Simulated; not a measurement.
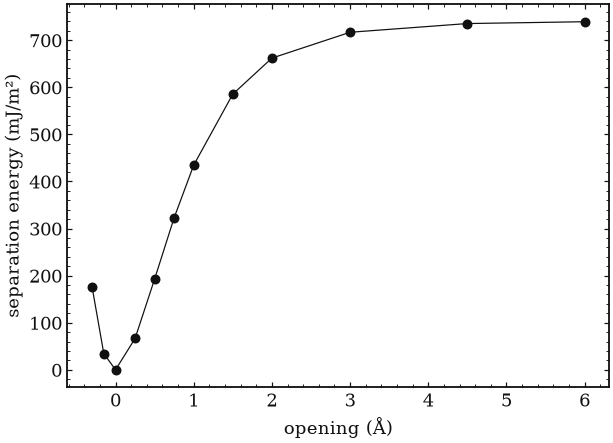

The figure shows the separation energy against opening for CdTe, space group Cmc2_1 (No. 36).

The given structure:
```xyz
12
Lattice="-2.3605 -4.0362 0.0000 0.0000 0.0000 -7.6369 9.4422 -8.0723 0.0000" Properties=species:S:1:pos:R:3 pbc="T T T"
Cd    0.7870   -1.4677   -0.0013
Cd    3.1475   -5.5039   -0.0013
Cd    5.5081   -9.5400   -0.0013
Cd    7.8686   -7.9502   -3.8198
Cd    0.7870   -3.9141   -3.8198
Cd    3.1475   -7.9502   -3.8198
Te    7.8686   -8.1977   -0.9533
Te    0.7870   -4.1616   -0.9533
Te    3.1475   -8.1977   -0.9533
Te    0.7870   -1.2202   -4.7717
Te    3.1475   -5.2564   -4.7717
Te    5.5081   -9.2925   -4.7717
```

Method: rigid opening of a crystal across a plane by lengthening cell vector c along the normal, one cut a cell, unrelaxed, by plane-wave density functional theory with PAW datasets, free energies less that of the undisturbed cell; scalar-relativistic. Level: PBE, no spin polarisation.

```tsv
setting	value
wave cutoff	420 eV
k mesh	7×5×3
occupations	Gaussian
smearing width	0.05 eV
k shift	(0, 0, 0) (mesh steps)
start	as given
height of the cut	0 (fraction of cell vector c)
```

**What work of separation does the curve reach?**

The energy levels off at about 739 mJ/m², the work of separating the two rigid halves, or 370 mJ/m² for each new face on average.

**Does the undistorted structure sit at the bottom of the curve?**

Yes: the energy rises on both sides of the starting structure, which is therefore a minimum along this path.

Caveats: odd k mesh can miss points on the zone edge; reference crystal is not relaxed.

Run times: 12 of the runs behind this (PBE single point; inputs of 12 atoms) needed 69 s to 1.7 min of wall time each (median 75 s), on 2 threads of Intel Xeon Platinum 8375C (Ice Lake). Launch command: `dft run input.yaml --threads 2 --pin off --max-ram 5120MiB --backend cpu --events-out ev --progress --plain --runs-dir out`. The hosts were shared with other jobs. The program was a development build.
